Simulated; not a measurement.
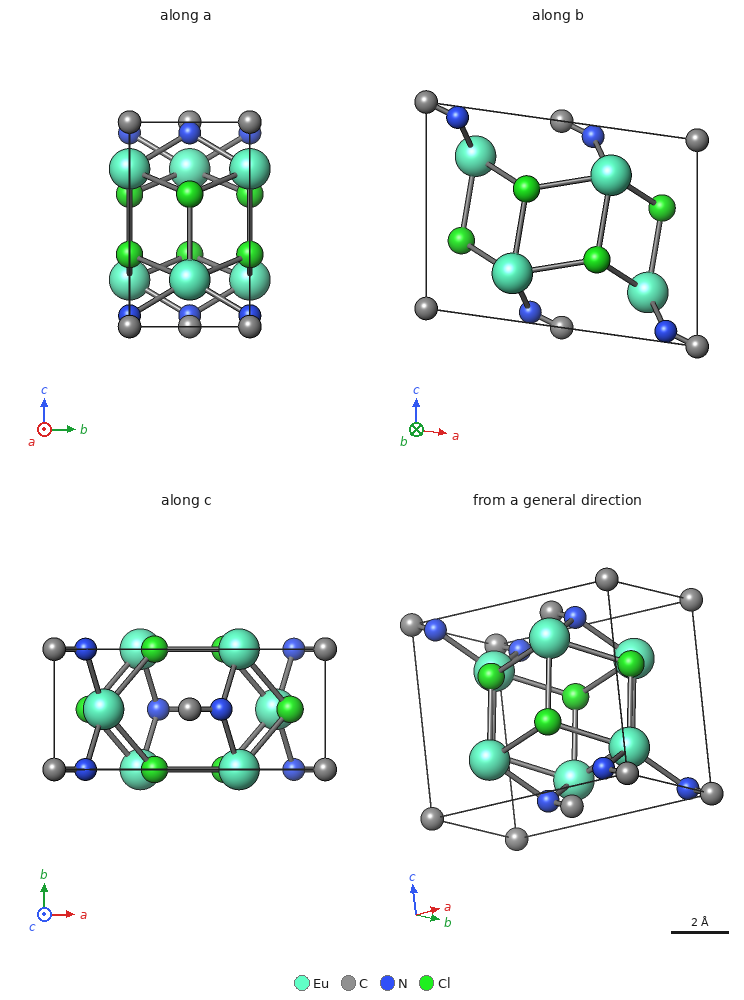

We look at a ball-and-stick model of the crystal along the a axis, along the b axis, along the c axis and from a general direction. Lines trace the edges of the conventional unit cell.

Size of the cell: a = 9.687 Å, b = 4.260 Å, c = 7.307 Å, α = 90.00°, β = 98.01°, γ = 90.00°.

Q: What is the chemical formula?

A: Eu₂CN₂Cl₂. The cell holds 4 Eu, 2 C, 4 N, 4 Cl, counting shared atoms by their share.

Q: What lattice type does the structure have?

A: Base-centred monoclinic.

Q: Give the space group.

A: C2/m (No. 12), with Eu on 4i, C on 2a, N on 4i and Cl on 4i.

Q: Does the bonding give isolated units, chains, sheets or a framework?

A: The bonds build a three-dimensional framework.

The structure comes from a structure as deposited in the Crystallography Open Database. Earlier steps of the study, as a rule a relaxation of our own, may have changed the cell and positions, so they can lie some per cent off the listed ones. A calculation with the program used it as input.

The run behind this (7 atoms in its input, 2 SCF iterations) took 18 s (wall time) on 8 threads of Arm Neoverse V2, with a peak memory of 1.4 GiB. The host was shared, so the time is rough. The program was a development build.
